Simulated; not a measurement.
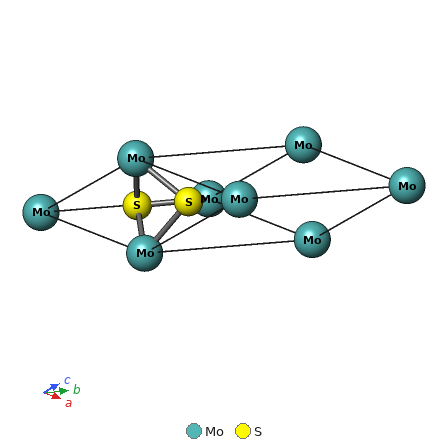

System: substitution (removed S, added Mo) in MoS₂. The picture shows the cell.

Starting cell:
```xyz
3
Lattice="1.5926 0.9195 7.4383 -1.5926 0.9195 7.4383 0.0000 -1.8390 7.4383" Properties=species:S:1:pos:R:3 pbc="T T T"
Mo    0.0000    0.0000   22.3104
S     0.0000    0.0000    8.9951
S     0.0000    0.0000    5.8711
```

Calculation: charge states of a point defect in a periodic supercell, each relaxed, energies over the elements' standard states with the Fermi level at the host's valence band top, point-charge and potential alignment terms added, no band filling term, levels over that top; plane waves with PAW datasets; energies extrapolated to zero smearing. Level: PBE, allowed.

```json
{"setting": "host atoms in supercell", "value": "39"}
{"setting": "wave cutoff", "value": "420 eV"}
{"setting": "k mesh", "value": "2×2×2"}
{"setting": "occupations", "value": "Gaussian"}
{"setting": "smearing width", "value": "0.01 eV"}
{"setting": "k shift", "value": "(0.5, 0.5, 0.5) (mesh steps)"}
{"setting": "start displacement", "value": "0.05 Å"}
{"setting": "defect kind", "value": "substitution"}
{"setting": "removed element", "value": "S"}
{"setting": "added element", "value": "Mo"}
{"setting": "defect place", "value": "(0.4031, 0.4031, 0.4031) (fraction of the host cell vector)"}
{"setting": "host gap", "value": "1.452 eV"}
{"setting": "static dielectric xx yy zz", "value": "(12.87, 12.87, 3.27)"}
```

Predict the formation energy of each charge state against the Fermi level.

The stable charge changes at 0.41 eV (+1/0) and 1.00 eV (0/−1) above the valence band top. Of the charges run, the lowest is +1 at the valence band top, 0 at mid-gap and −1 at the conduction band bottom, 1.45 eV higher. With the Fermi level at mid-gap the formation energy is 5.1 eV against the elements' standard states.

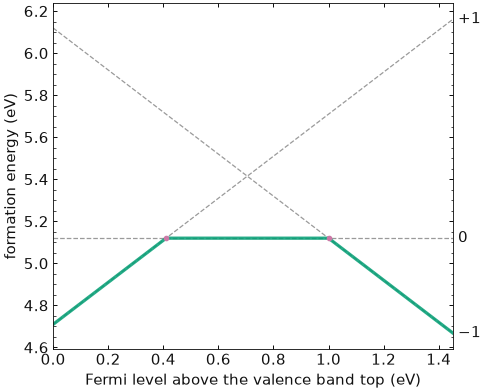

The thick line follows the lowest charge state; the axis spans the host's computed gap.

Limits of the calculation: a crossing between the sampled k points may be missed; charged cell in a neutralising background; coarse k mesh; potential alignment in doubt; random start near the defect, other minima possible; small supercell.

Wall-clock times with 39 atoms in the input: PBE single point, 65 s on 4 threads of AMD EPYC (Zen 3); PBE relaxation (3 runs), 6.1 to 18 min each on 4 threads of Arm Neoverse V2. Launch command: `dft run input.yaml --threads 4 --pin off --max-ram 10240MiB --backend cpu --events-out ev --progress --plain --runs-dir out`. The times give a sense of scale, and aren't a controlled comparison. The machines were shared, so the times are rough. The program was a development build.
